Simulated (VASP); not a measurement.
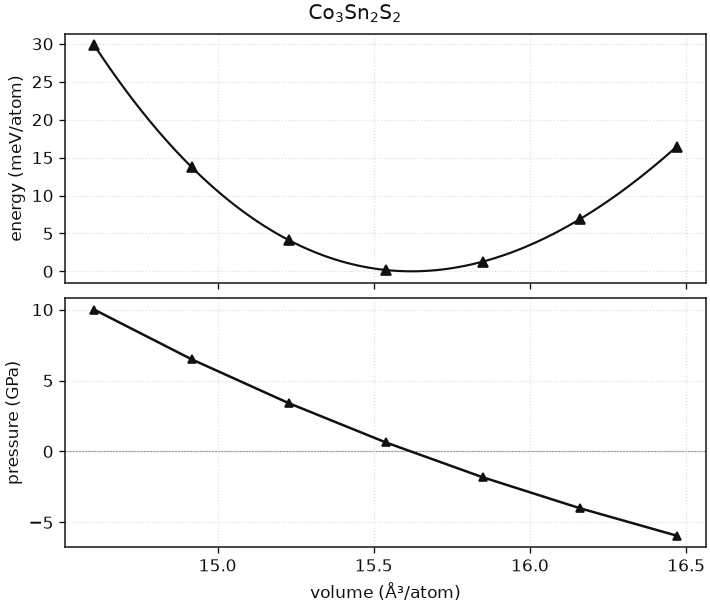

The picture above shows the energy and pressure against volume for Co₃Sn₂S₂, space group R-3m (No. 166).

The given structure:
```xyz
7
Lattice="2.6787 1.5465 4.3758 -2.6787 1.5465 4.3758 0.0000 -3.0931 4.3758" Properties=species:S:1:pos:R:3 pbc="T T T"
Sn    0.0000    0.0000    0.0000
Sn    0.0000    0.0000    6.5637
Co   -1.3393    0.7733    2.1879
Co    1.3393    0.7733    2.1879
Co    0.0000   -1.5465    2.1879
S     0.0000    0.0000    9.4123
S     0.0000    0.0000    3.7151
```

How it was computed, with VASP 6.6.1: plane-wave DFT, collinear spins; energies at scaled volumes of the given cell, shape and fractions fixed, counted from the fit's minimum, third-order Birch-Murnaghan fit. Level: PBE, collinear spin.

k mesh 6×6×6; occupations Fermi–Dirac; smearing width 0.05 eV; potentials VASP PAW PBE potentials, recommended; wave cutoff 520 eV.

How stiff is the solid, and where is its volume at rest?

A third-order Birch–Murnaghan fit gives V0 = 15.62 Å³/atom, B0 = 127 GPa and B′ = 4.9.

Read off the course of the pressure.

It falls from 9.99 GPa at volume 14.61 Å³/atom to −5.94 GPa at 16.47 Å³/atom, and changes sign near 15.62 Å³/atom.

Keep in mind: the atomic fractions, and in a volume scan the shape, are frozen while scaling, which makes layered, chain and framework solids too stiff.

Wall times with 7 atoms in the input: PBE equation of state (7 runs), 5.9 to 43 min each; PBE single point, 6.1 min. They ran on one MPI rank of Intel Xeon Platinum 8259CL (Skylake/Cascade Lake). Launch command: `mpirun -np 1 vasp_std > vasp.out`. The times give a sense of scale, and aren't a controlled comparison. The hosts were shared with other jobs.
